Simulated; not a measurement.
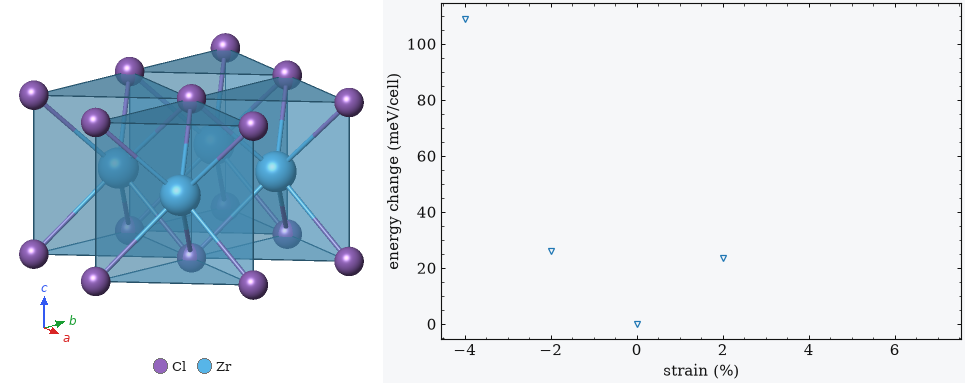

Plotted: energy change against strain for ZrCl₂ (a slab or sheet, periodic in two directions). The slab (repeated in the plane, vacuum cut away) is drawn beside the plot.

Starting cell:
```yaml
crystal:
  lattice:
    - [3.37640, 0.00000, 0.00000]
    - [-1.68820, 2.92410, 0.00000]
    - [0.00000, 0.00000, 32.84690]
  atoms:
    - { symbol: Cl, position: [0.33333, 0.66667, 0.44766] }
    - { symbol: Zr, position: [0.66667, 0.33333, 0.50000] }
    - { symbol: Cl, position: [0.33333, 0.66667, 0.55234] }
```

Calculation: a free-standing sheet under strain in its plane, atoms relaxed at each strain, energy counts from the given unstrained cell, the sheet is isolated along c, plane waves with PAW datasets, Γ-centred k mesh. Level: PBE with D3(BJ), no spin polarisation.

- wave cutoff: 420 eV
- k mesh: 9×9×1
- occupations: Gaussian
- smearing width: 0.02 eV
- boundary: isolated
- strain kind: biaxial

The points at strain 4 % and 7 % are left out of the plot. What values does the calculation give there?

```tsv
strain (%)	energy change (meV/cell)
4	91
7	263
```

Keep in mind: a crossing between the sampled k points may be missed; odd k mesh can miss points on the zone edge; structure snapped to symmetry.

Wall time of the runs with 3 atoms in the input: PBE+D3(BJ) cell relaxation, 31 s; PBE+D3(BJ) relaxation (5 runs), 27 to 42 s each. They ran on one thread (processor not recorded). This isn't a like-for-like benchmark. The program was a development build.
